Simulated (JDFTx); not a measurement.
**Geometry relaxation, with input and output: Fe (part 1 of 2)**

The run: geometry relaxation of Fe (Im-3m, 1 atom in the cell). Method and program: Kohn-Sham DFT of a periodic cell, PBE, PseudoDojo-SR-PBE-0.5-standard, spin-polarised (JDFTx 1.7.0 (patched build)).

The structure derives from an entry of the Crystallography Open Database.

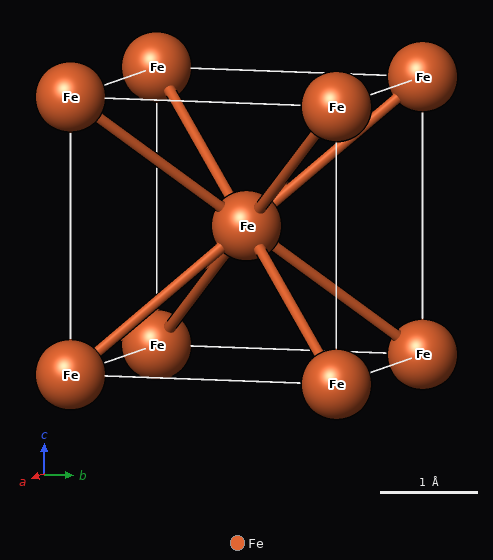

*The input geometry (ball-and-stick view of the cell 2 times as large as that of the calculation, set on its symmetry axes, seen slightly off an axis). An atom can appear more than once, as a periodic image.*

### Key numbers

| quantity | value |
| --- | --- |
| outcome | converged |
| space group (tolerance 0.01 Å) | Im-3m (229) |
| electrons treated | 16 |
| free energy | −3318.3191 eV |
| Fermi energy | 18.060 eV |
| gap on the k-point mesh | none (metallic) |
| net moment of the cell | 2.38 μB |
| integrated absolute moment | 2.54 μB |
| pressure | 0.00 GPa |
| final volume | 11.59 Å³ |
| largest force (length of the vector) at the end | under 0.001 eV/Å |
| final cell | a = 2.470 Å, b = 2.470 Å, c = 2.470 Å, α = 109.47°, β = 109.47°, γ = 109.47° |
| hardware | 1 thread of Intel Xeon (Granite Rapids), 32 GiB of memory available, shared host |

Points of doubt noted for this run: coarse mesh.

### The input
```
lattice \
   -1.4430000000     1.4430000000     1.4430000000 \
    1.4430000000    -1.4430000000     1.4430000000 \
    1.4430000000     1.4430000000    -1.4430000000
latt-scale 1.889726124626 1.889726124626 1.889726124626
coords-type Lattice
ion Fe     0.0000000000     0.0000000000     0.0000000000 1

ion-species pseudo/Fe.upf
elec-cutoff 45
elec-ex-corr gga-PBE
kpoint-folding 8 8 8
elec-smearing Fermi 0.0018374661
elec-n-bands 15
spintype z-spin
initial-magnetic-moments Fe 3
elec-initial-magnetization 3 no
electronic-SCF nIterations 100 energyDiffThreshold 1e-09
electronic-minimize nIterations 30 energyDiffThreshold 1e-7
forces-output-coords Cartesian
lattice-minimize nIterations 40 energyDiffThreshold 1e-6

dump-name run.$VAR
dump End Ecomponents EigStats BandEigs Kpoints Forces Stress ElecDensity Dtot
```

Run as:
```bash
jdftx -c 1 -i Fe.in -o Fe.out
```

### The program's output
```
*************** JDFTx 1.7.0 (patched build) ***************

Input parsed successfully to the following command list (including defaults):
[... the input with its defaults ...]

---------- Setting up symmetries ----------

Found 48 point-group symmetries of the bravais lattice
Found 48 space-group symmetries with basis
Applied RMS atom displacement 0 bohrs to make symmetries exact.

---------- Initializing the Grid ----------
R =
[     -2.72687      2.72687      2.72687  ]
[      2.72687     -2.72687      2.72687  ]
[      2.72687      2.72687     -2.72687  ]
unit cell volume = 81.1065
G =
[ 3.32716e-17    1.15209    1.15209  ]
[    1.15209 3.32716e-17    1.15209  ]
[    1.15209    1.15209 3.32716e-17  ]
Minimum fftbox size, Smin = [  32  32  32  ]
Chosen fftbox size, S = [  32  32  32  ]

---------- Exchange Correlation functional ----------
Initalized PBE GGA exchange.
Initalized PBE GGA correlation.

---------- Setting up pseudopotentials ----------
Width of ionic core gaussian charges (only for fluid interactions / plotting) set to 0

Reading pseudopotential file 'pseudo/Fe.upf':
  'Fe' pseudopotential, 'PBE' functional
  Generated using ONCVPSP code by D. R. Hamann
  16 valence electrons, 4 orbitals, 6 projectors, 1001 radial grid points, with lMax = 2
    3S    l: 0   occupation:  2.0   eigenvalue: -3.455091
    3P    l: 1   occupation:  6.0   eigenvalue: -2.206534
    3D    l: 2   occupation:  6.0   eigenvalue: -0.275801
    4S    l: 0   occupation:  2.0   eigenvalue: -0.194482
  Core radius for overlap checks: 1.56 bohrs.

Initialized 1 species with 1 total atoms.

Folded 1 k-points by 8x8x8 to 512 k-points.

---------- Setting up k-points, bands, fillings ----------
Reduced to 29 k-points under symmetry.
Computing the number of bands and number of electrons
Calculating initial fillings.
nElectrons:  16.000000   nBands: 15   nStates: 58

----- Setting up reduced wavefunction bases (one per k-point) -----
average nbasis = 1168.986 , ideal nbasis = 1169.414

---------- Setting up ewald sum ----------
Optimum gaussian width for ewald sums = 1.702602 bohr.
Real space sum over 2197 unit cells with max indices [  6  6  6  ]
Reciprocal space sum over 2197 terms with max indices [  6  6  6  ]

---------- Allocating electronic variables ----------
Initializing wave functions:  linear combination of atomic orbitals
Note: number of bands (15) exceeds available atomic orbitals (10)
Fe (M=3) pseudo-atom majority spin occupations:   s ( 1 0.5 )  p ( 3 )  d ( 5 )
Fe (M=3) pseudo-atom minority spin occupations:   s ( 1 0 )  p ( 3 )  d ( 2.5 )
	FillingsUpdate:  mu: +1.244773311  nElectrons: 16.000000  magneticMoment: [ Abs: 2.00029  Tot: +2.00000 ]
LCAOMinimize: Iter:   0  F: -120.6080898648454394  |grad|_K:  1.291e-02  alpha:  1.000e+00
	FillingsUpdate:  mu: +0.967397265  nElectrons: 16.000000  magneticMoment: [ Abs: 2.34474  Tot: +2.31615 ]
LCAOMinimize: Iter:   1  F: -121.5716398313498559  |grad|_K:  1.164e-02  alpha:  2.752e-01  linmin: -2.044e-01  cgtest:  5.197e-01
	FillingsUpdate:  mu: +0.614176647  nElectrons: 16.000000  magneticMoment: [ Abs: 2.42006  Tot: +2.36441 ]
[... 19 lines of inner loops ...]
LCAOMinimize: Iter:   9  F: -121.9392513495262023  |grad|_K:  9.482e-07  alpha:  5.064e-01  linmin:  1.513e-05  cgtest: -2.832e-03
	FillingsUpdate:  mu: +0.637823038  nElectrons: 16.000000  magneticMoment: [ Abs: 2.60838  Tot: +2.45308 ]
LCAOMinimize: Iter:  10  F: -121.9392513543464531  |grad|_K:  1.765e-07  alpha:  8.215e-01  linmin: -5.642e-05  cgtest:  2.929e-03
LCAOMinimize: Converged (|Delta F|<1.000000e-06 for 2 iters).

--------- Lattice Minimization ---------

-------- Electronic minimization -----------
Will mix electronic density at each iteration.
	FillingsUpdate:  mu: +0.637823038  nElectrons: 16.000000  magneticMoment: [ Abs: 2.60838  Tot: +2.45308 ]
	FillingsUpdate:  mu: +0.637028930  nElectrons: 16.000000  magneticMoment: [ Abs: 2.60838  Tot: +2.45308 ]
SCF: Cycle:  0   F: -121.945468454548475   dF: -6.217e-03   |Residual|: 2.221e-02   |deigs|: 3.787e-01
	FillingsUpdate:  mu: +0.632931357  nElectrons: 16.000000  magneticMoment: [ Abs: 2.61339  Tot: +2.44520 ]
SCF: Cycle:  1   F: -121.945683572745281   dF: -2.151e-04   |Residual|: 8.909e-03   |deigs|: 8.302e-03
	FillingsUpdate:  mu: +0.634252902  nElectrons: 16.000000  magneticMoment: [ Abs: 2.62767  Tot: +2.45471 ]
SCF: Cycle:  2   F: -121.945711672092330   dF: -2.810e-05   |Residual|: 3.710e-03   |deigs|: 1.393e-03
	FillingsUpdate:  mu: +0.634353655  nElectrons: 16.000000  magneticMoment: [ Abs: 2.63837  Tot: +2.45900 ]
SCF: Cycle:  3   F: -121.945712560412474   dF: -8.883e-07   |Residual|: 1.090e-03   |deigs|: 2.969e-04
	FillingsUpdate:  mu: +0.634339741  nElectrons: 16.000000  magneticMoment: [ Abs: 2.63930  Tot: +2.46023 ]
SCF: Cycle:  4   F: -121.945712702000804   dF: -1.416e-07   |Residual|: 2.918e-04   |deigs|: 1.609e-04
	FillingsUpdate:  mu: +0.634347731  nElectrons: 16.000000  magneticMoment: [ Abs: 2.63846  Tot: +2.45968 ]
SCF: Cycle:  5   F: -121.945712729939942   dF: -2.794e-08   |Residual|: 1.146e-04   |deigs|: 1.231e-04
	FillingsUpdate:  mu: +0.634342702  nElectrons: 16.000000  magneticMoment: [ Abs: 2.63807  Tot: +2.45926 ]
SCF: Cycle:  6   F: -121.945712736415658   dF: -6.476e-09   |Residual|: 3.074e-05   |deigs|: 1.745e-04
	FillingsUpdate:  mu: +0.634342603  nElectrons: 16.000000  magneticMoment: [ Abs: 2.63807  Tot: +2.45927 ]
SCF: Cycle:  7   F: -121.945712737547382   dF: -1.132e-09   |Residual|: 1.535e-05   |deigs|: 1.968e-04
	FillingsUpdate:  mu: +0.634343174  nElectrons: 16.000000  magneticMoment: [ Abs: 2.63811  Tot: +2.45929 ]
SCF: Cycle:  8   F: -121.945712737815498   dF: -2.681e-10   |Residual|: 5.728e-06   |deigs|: 5.959e-05
	FillingsUpdate:  mu: +0.634343242  nElectrons: 16.000000  magneticMoment: [ Abs: 2.63812  Tot: +2.45930 ]
SCF: Cycle:  9   F: -121.945712737870821   dF: -5.532e-11   |Residual|: 1.045e-06   |deigs|: 3.095e-05
SCF: Converged (|Delta E|<1.000000e-09 for 2 iters).

Setting wave functions to eigenvectors of Hamiltonian
# Lattice vectors:
R =
[     -2.72687      2.72687      2.72687  ]
[      2.72687     -2.72687      2.72687  ]
[      2.72687      2.72687     -2.72687  ]
unit cell volume = 81.1065

# Strain tensor in Cartesian coordinates:
[            0            0            0  ]
[            0            0            0  ]
[            0            0            0  ]

# Stress tensor in Cartesian coordinates [Eh/a0^3]:
[  0.000176107            0            0  ]
[            0  0.000176107            0  ]
[            0            0  0.000176107  ]

# Ionic positions in lattice coordinates:
ion Fe   0.000000000000000   0.000000000000000   0.000000000000000 1

# Forces in Cartesian coordinates:
force Fe   0.000000000000000  -0.000000000000000   0.000000000000000 1

# Energy components:
   Eewald =      -85.4131406962455060
       EH =       31.5645243813743477
     Eloc =     -104.3060057968138779
      Enl =       -6.8881991963961307
      Exc =      -17.7820465081171051
 Exc_core =        3.3935472162002114
       KE =       57.4858515137381261
-------------------------------------
     Etot =     -121.9454690862599335
       TS =        0.0002436516108820
-------------------------------------
        F =     -121.9457127378708208

LatticeMinimize: Iter:   0  F: -121.945712737870821  |grad|_K:  5.715e-03

#--- Lowdin population analysis ---
# oxidation-state Fe +0.233
# magnetic-moments Fe +2.561

-------- Electronic minimization -----------
Will mix electronic density at each iteration.
	FillingsUpdate:  mu: +0.634343242  nElectrons: 16.000000  magneticMoment: [ Abs: 2.63209  Tot: +2.45368 ]
	FillingsUpdate:  mu: +0.636035174  nElectrons: 16.000000  magneticMoment: [ Abs: 2.63807  Tot: +2.45930 ]
SCF: Cycle:  0   F: -121.945744051890415   dF: -1.708e-06   |Residual|: 9.859e-04   |deigs|: 2.216e-05
	FillingsUpdate:  mu: +0.636192304  nElectrons: 16.000000  magneticMoment: [ Abs: 2.63478  Tot: +2.45621 ]
SCF: Cycle:  1   F: -121.945744357437448   dF: -3.055e-07   |Residual|: 5.056e-04   |deigs|: 1.457e-04
	FillingsUpdate:  mu: +0.636127456  nElectrons: 16.000000  magneticMoment: [ Abs: 2.63280  Tot: +2.45477 ]
SCF: Cycle:  2   F: -121.945744419927479   dF: -6.249e-08   |Residual|: 1.341e-04   |deigs|: 7.569e-05
	FillingsUpdate:  mu: +0.636140791  nElectrons: 16.000000  magneticMoment: [ Abs: 2.63171  Tot: +2.45404 ]
SCF: Cycle:  3   F: -121.945744428022479   dF: -8.095e-09   |Residual|: 3.030e-05   |deigs|: 2.170e-05
	FillingsUpdate:  mu: +0.636140587  nElectrons: 16.000000  magneticMoment: [ Abs: 2.63159  Tot: +2.45394 ]
SCF: Cycle:  4   F: -121.945744428259474   dF: -2.370e-10   |Residual|: 9.580e-06   |deigs|: 1.134e-05
	FillingsUpdate:  mu: +0.636140965  nElectrons: 16.000000  magneticMoment: [ Abs: 2.63158  Tot: +2.45392 ]
SCF: Cycle:  5   F: -121.945744428294560   dF: -3.509e-11   |Residual|: 2.960e-06   |deigs|: 2.405e-05
SCF: Converged (|Delta E|<1.000000e-09 for 2 iters).

Setting wave functions to eigenvectors of Hamiltonian
LatticeMinimize: 	Wolfe criterion not satisfied: alpha: 1  (E-E0)/|gdotd0|: -0.970162  gdotd/gdotd0: 0.939391 (taking cubic step)

-------- Electronic minimization -----------
Will mix electronic density at each iteration.
	FillingsUpdate:  mu: +0.636140965  nElectrons: 16.000000  magneticMoment: [ Abs: 2.61956  Tot: +2.44272 ]
	FillingsUpdate:  mu: +0.639543551  nElectrons: 16.000000  magneticMoment: [ Abs: 2.63147  Tot: +2.45392 ]
SCF: Cycle:  0   F: -121.945800446806913   dF: -6.874e-06   |Residual|: 1.983e-03   |deigs|: 3.425e-05
	FillingsUpdate:  mu: +0.639869623  nElectrons: 16.000000  magneticMoment: [ Abs: 2.62495  Tot: +2.44781 ]
SCF: Cycle:  1   F: -121.945801625389493   dF: -1.179e-06   |Residual|: 1.023e-03   |deigs|: 2.964e-04
	FillingsUpdate:  mu: +0.639737849  nElectrons: 16.000000  magneticMoment: [ Abs: 2.62111  Tot: +2.44503 ]
SCF: Cycle:  2   F: -121.945801890839235   dF: -2.654e-07   |Residual|: 2.802e-04   |deigs|: 1.479e-04
	FillingsUpdate:  mu: +0.639763942  nElectrons: 16.000000  magneticMoment: [ Abs: 2.61882  Tot: +2.44349 ]
SCF: Cycle:  3   F: -121.945801923366986   dF: -3.253e-08   |Residual|: 6.400e-05   |deigs|: 3.292e-05
	FillingsUpdate:  mu: +0.639764625  nElectrons: 16.000000  magneticMoment: [ Abs: 2.61857  Tot: +2.44325 ]
SCF: Cycle:  4   F: -121.945801924308697   dF: -9.417e-10   |Residual|: 1.967e-05   |deigs|: 8.245e-06
	FillingsUpdate:  mu: +0.639765713  nElectrons: 16.000000  magneticMoment: [ Abs: 2.61853  Tot: +2.44321 ]
SCF: Cycle:  5   F: -121.945801924441255   dF: -1.326e-10   |Residual|: 6.833e-06   |deigs|: 1.907e-05
SCF: Converged (|Delta E|<1.000000e-09 for 2 iters).

Setting wave functions to eigenvectors of Hamiltonian
# Lattice vectors:
R =
[     -2.72064      2.72064      2.72064  ]
[      2.72064     -2.72064      2.72064  ]
[      2.72064      2.72064     -2.72064  ]
unit cell volume = 80.5516

# Strain tensor in Cartesian coordinates:
[  -0.00228576            0            0  ]
[            0  -0.00228576            0  ]
[            0            0  -0.00228576  ]

# Stress tensor in Cartesian coordinates [Eh/a0^3]:
[  0.000144952            0            0  ]
[            0  0.000144952            0  ]
[            0            0  0.000144952  ]

# Ionic positions in lattice coordinates:
ion Fe   0.000000000000000   0.000000000000000   0.000000000000000 1

# Forces in Cartesian coordinates:
force Fe  -0.000000000000000  -0.000000000000000  -0.000000000000000 1
```
